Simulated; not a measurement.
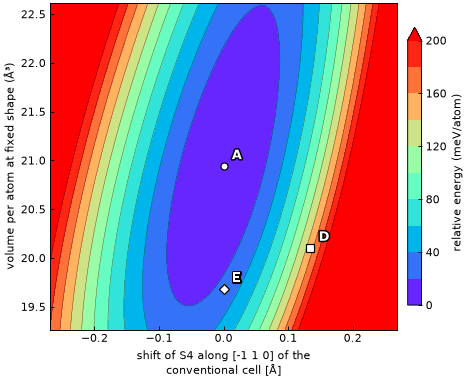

Cu₂WS₄ (P-42m, No. 111; 7 atoms in the cell). 
- The energy is mapped over a free internal coordinate and the cell.
- Coordinates scanned: (1) shift of S4 along [-1 1 0] of the conventional cell, Cartesian (−0.71 0.71 0), its symmetry partners moved as symmetry demands (measured in the relaxed cell); (2) volume per atom at fixed shape.
- Nothing is relaxed (all other coordinates fixed).
- The scan uses a 9 × 9 grid.
- Points are written as (first, second).
- Energies: meV/atom, counted from the lowest grid point.
- All numbers below come from DFT PBE+D3(BJ), scalar-relativistic, plane waves, PAW. Settings: cutoff 520 eV, k-mesh 6×6×6, gaussian smearing 0.05 eV, no spin polarisation.

The picture shows filled contours, one colour for all values above the top of the scale, lettered points. Between grid points the surface is interpolated.

Q: What kind of point is each of A, D: minimum, saddle, maximum or slope?

A: A: minimum; D: on a slope. (In these two coordinates alone; a stationary point may lie a little off the grid point.)

Q: Rank the lettered points by energy, lowest first.

A: A (0 meV/atom), E (26 meV/atom), D (151 meV/atom).

The run behind this (7 atoms in its input) needed 11 min of wall time on 4 threads of Arm Neoverse V2. Launch command: `dft run input.yaml --threads 4 --pin off --max-ram 8192MiB --backend cpu --events-out ev --progress --plain --runs-dir out`. The host was shared, and the program was a development build.
